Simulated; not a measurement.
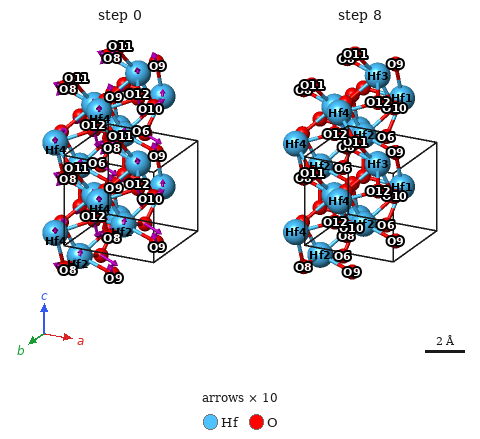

The structure of crystalline HfO2 (set up in Pca2_1) before (left) and after (right) a relaxation, at one scale. The purple arrows give the displacements (the part carried along by the change of the cell is left out), 10 times their true length.

The picture is a ball-and-stick view of the cell of the calculation, repeated 1 × 2 × 2 with one cell outlined, seen from a free direction.

The run lets cell and atoms move.

Computed with Kohn-Sham DFT of a periodic cell, PBE, built-in PAW.

Input
```yaml
crystal:
  lattice:
    - [5.21946336, 0.0, 0.0]
    - [0.0, 5.00476369, 0.0]
    - [0.0, 0.0, 5.03268505]
  atoms:
    - { symbol: Hf, position: [0.966994, 0.73252082, 0.74144035] }
    - { symbol: Hf, position: [0.533006, 0.73252082, 0.24144035] }
    - { symbol: Hf, position: [0.466994, 0.26747918, 0.74144035] }
    - { symbol: Hf, position: [0.033006, 0.26747918, 0.24144035] }
    - { symbol: O, position: [0.63212745, 0.9286454, 0.87926726] }
    - { symbol: O, position: [0.86787255, 0.9286454, 0.37926726] }
    - { symbol: O, position: [0.23394852, 0.53988305, 0.49229239] }
    - { symbol: O, position: [0.26605148, 0.53988305, 0.99229239] }
    - { symbol: O, position: [0.76605148, 0.46011695, 0.99229239] }
    - { symbol: O, position: [0.73394852, 0.46011695, 0.49229239] }
    - { symbol: O, position: [0.13212745, 0.0713546, 0.87926726] }
    - { symbol: O, position: [0.36787255, 0.0713546, 0.37926726] }
hamiltonian:
  xc: pbe
  pseudopotentials: { kind: paw }
kpoints:
  mp_grid: { grid: [4, 5, 4] }
scf:
  occupations: { method: fermi_dirac, width: 0.05 }
output:
  forces: true
  stress: true
  eigenvalues: true
relax:
  f_tol: 0.01
  max_steps: 40
  cell: { stress_tol: 0.05, p_target: 20.0 }
```

Launched with:
```bash
dft run input.yaml --threads 4 --pin off --max-ram 11264MiB --backend cpu --events-out ev --progress --plain --runs-dir out
```

Q: Describe what moved and what it gained.

A: The energy rises by 0.498 eV per cell of the calculation in 5 accepted moves (8 points after the start). With the target pressure of 20 GPa, the enthalpy E + pV changes by −0.209 eV per cell of the calculation. Largest force component: 0.09 eV/Å at the start, 0.00097 eV/Å at the end. Pressure: 9.76 GPa at the start and 19.99 GPa at the end. The line search rejected the trial step at point 3 of the run, counted from 0. The SCF was repeated twice at an unchanged geometry on a basis and grid sized afresh for the cell, which shifted the energy by 23.3 meV per cell of the calculation at most. The largest moves relative to the cell, 0.12 Å, are those of O atoms. Largest moves by element: O 0.12 Å, Hf 0.04 Å. Cell: a 5.219 → 5.164 Å (−1.1 %), b 5.005 → 4.938 Å (−1.3 %), c 5.033 → 4.933 Å (−2.0 %). Volume −4.3 %. Some distances before and after: Hf–O 2.227 → 2.140 Å, Hf–Hf 3.445 → 3.374 Å, Hf–Hf 3.386 → 3.328 Å, Hf–Hf 3.497 → 3.442 Å. Among the angles between lasting bonds that change: Hf–O–Hf 108.6° → 105.8°, Hf–O–Hf 127.0° → 129.7°, Hf–O–Hf 125.1° → 122.5°. The space group stays Pca2_1 (No. 29).

The PBE cell relaxation behind this (12 atoms in its input) took 48 s of wall time on 4 threads of Intel Xeon 6975P-C (Granite Rapids), with a peak memory of 0.77 GiB. The host was shared, and the program was a development build.
